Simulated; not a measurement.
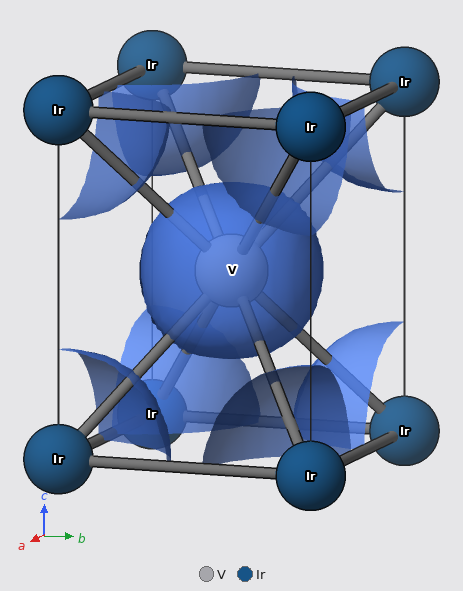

Figure 1: VIr. Isosurface of the valence electron density at 0.5 e/Å³ (blue), seen slightly off an axis. Sticks mark near contacts.

Space group P4/mmm; computed pressure about −11 GPa in this cell; the program warned that a starting moment wasn't kept; spin-polarised, but the moments vanished.

The calculation used an electronic-structure code, DFT, PBEsol, PAW with the program's default frozen-core files, scalar-relativistic.

Core electrons are frozen (PAW), and the valence fields are smoothed inside the atomic spheres.

Which contacts does the surface bridge?

At this value the density breaks into separate islands; it holds about 80 % of the electrons treated as valence (semicore included). It bridges none of the near contacts. It is pinched off along the shortest V–Ir (2.68 Å), V–V (2.77 Å) and Ir–Ir (2.77 Å) contacts. On the grid the lowest density along these lines, outside the cores, is 0.35 e/Å³ (V–Ir, 2.68 Å), 0.25 e/Å³ (V–V, 2.77 Å) and 0.42 e/Å³ (Ir–Ir, 2.77 Å).

Does the calculation make it a metal, or give it a gap?

It is gapless in this calculation (a metal or semimetal).

Timing: the run behind this (2 atoms in its input) took 46 s on one thread of Arm Neoverse V1, with a peak memory of 0.44 GiB. Command: `dft run input.yaml --threads 1 --pin off --max-ram 3072MiB --backend cpu --events-out ev --progress --plain --runs-dir out`. The host was shared with other jobs. The program was a development build.
